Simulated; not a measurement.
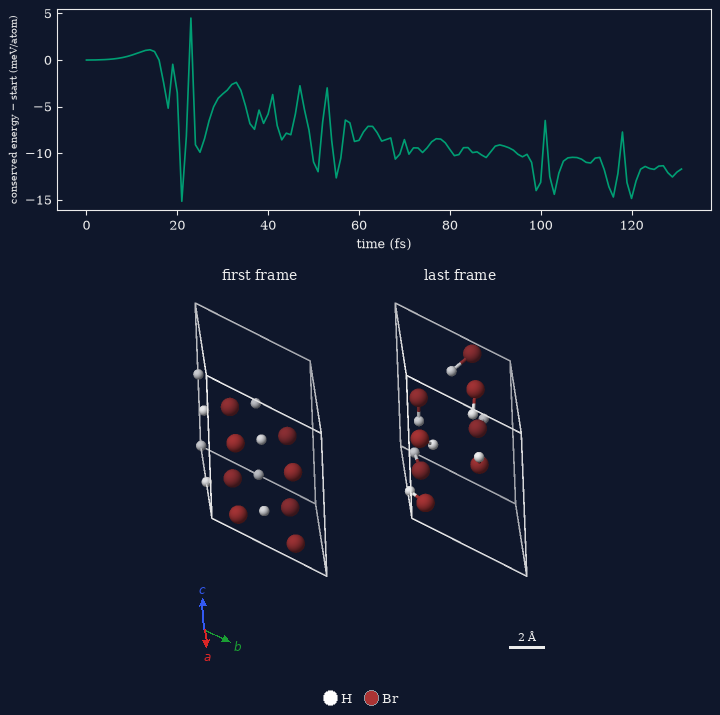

First-principles dynamics of a 16-atom cell of HBr (set up in Fmmm), 131 fs long. The picture is a ball-and-stick view of the simulation cell, seen from a free direction. Bonds to atoms that aren't drawn are left out.

Level of theory: DFT PBEsol, scalar-relativistic, plane waves, PAW. Set-up: plane-wave cutoff 420 eV; k-point mesh 2 × 2 × 2; Fermi-Dirac smearing 0.05 eV; Nosé-Hoover thermostat (NVT); set temperature 200 K; time step 1 fs.

Question: Check the integration.

Answer: The conserved quantity moves between −15 and 4.5 meV per atom from its start, in jumps that begin near 16 fs. That is too much for reliable dynamics. The time step of 1 fs is long for the fastest vibrations here (lightest element hydrogen). Over the second half the temperature averages 1241 K (spread ±439 K). That is above the set 200 K, because the structure releases potential energy faster than the thermostat removes it. The potential energy still changes at the end, so equilibrium isn't shown. The potential energy in the second half lies on average 1219 meV per atom below the first frame. The mean pressure there is −0.3 GPa.

Cost: 2.2 min on 4 threads of Intel(R) Xeon(R) 6975P-C (Granite Rapids) (shared host), peak memory 0.74 GiB.
